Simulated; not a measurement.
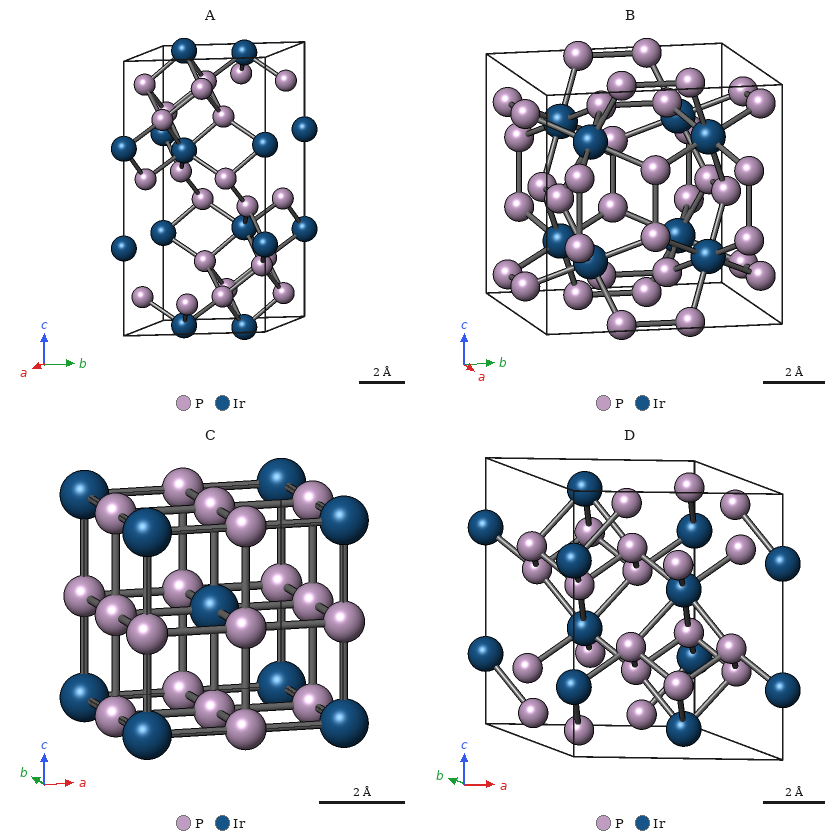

Four structures of P₃Ir, each relaxed to rest (conventional cells in solid outline, small ones repeated, each panel with its own scale). Method: DFT PBE, scalar-relativistic, plane waves, PAW, without spin polarisation.

Name the structure in each panel.

Answer. A: 24 atoms a cell on a rhombohedral (trigonal R) lattice, R-3; B: 32 atoms a cell on a body-centred cubic lattice, Im-3; C: 8 atoms a cell on a body-centred cubic lattice, Im-3m; D: 24 atoms a cell on a rhombohedral (trigonal R) lattice, R-3m.

Rank them by energy, lowest first.

Answer. B, then A (+464 meV/atom), D (+535 meV/atom) and C (+618 meV/atom), energies at zero smearing.

Collect the results in a table.

Answer.
| panel | structure | E − E(lowest) (meV/atom) | volume (Å³/atom) | gap (eV) |
| --- | --- | --- | --- | --- |
| B | Im-3 | 0 | 16.5 | 0.13 |
| A | R-3 | 464 | 19.6 | 0.59 |
| D | R-3m | 535 | 15.2 | metal |
| C | Im-3m | 618 | 14.5 | metal |

Some of these may be structure types tried for this composition rather than known phases, and the most stable form need not be among them. Gaps are taken on the k-mesh, the band path or extra points of each run.

Time and hardware: 4 timed runs behind this (PBE cell relaxation; inputs of 4 to 16 atoms) needed 18 s to 4.3 min of wall time each, on one thread of Arm Neoverse V1 or Intel Xeon Platinum 8259CL (Skylake/Cascade Lake). The hosts were shared, so the times are rough. The program was a development build.
